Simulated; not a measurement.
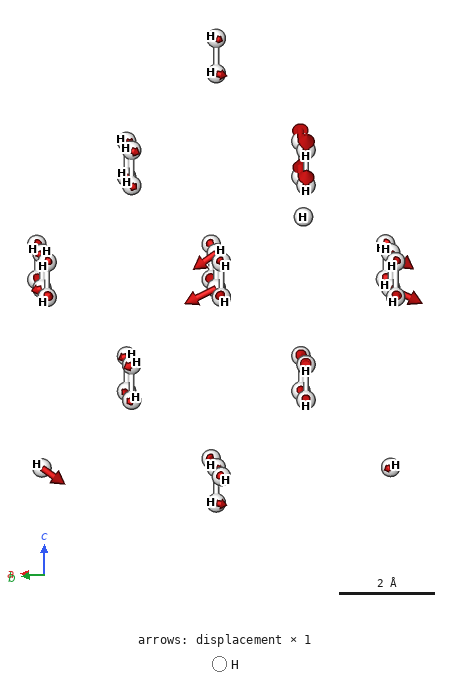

This is a relaxation of a defect cell of composition H. The starting structure is drawn; red arrows show the displacements, at their true length.

A ball-and-stick model of the atoms within 5.8 Å of the atom that moves most (axes of the conventional cell (2 times the calculation's cell) (origin shifted)), seen from a free direction. Lengths and directions refer to the drawn axes.

Case: H interstitial, charge +0, atoms relaxed at the host's cell.

Theory: DFT PBE, scalar-relativistic, plane waves, PAW. Set-up: plane-wave cutoff 420 eV; k-point mesh 2 × 2 × 2; occupations gaussian; smearing width 0.01 eV; mesh shifted by (0.5, 0.5, 0.5); collinear spin; atoms relaxed in a fixed cell; force threshold 0.025 eV/Å; at most 45 steps.

### What happened in the run?

The energy falls by 0.193 eV per cell of the calculation in 8 accepted moves (10 points after the start). Largest force component: 0.11 eV/Å at the start, 0.024 eV/Å at the end. 2 steps only repeated the SCF at the same geometry. The forces were under the threshold at step 4 (counted from 0), but the run went on from there. The largest moves, 0.77 Å, are those of H atoms. The cell doesn't change. Cost: 42 s on 4 threads of Arm Neoverse V2 (shared host), peak memory 0.83 GiB.
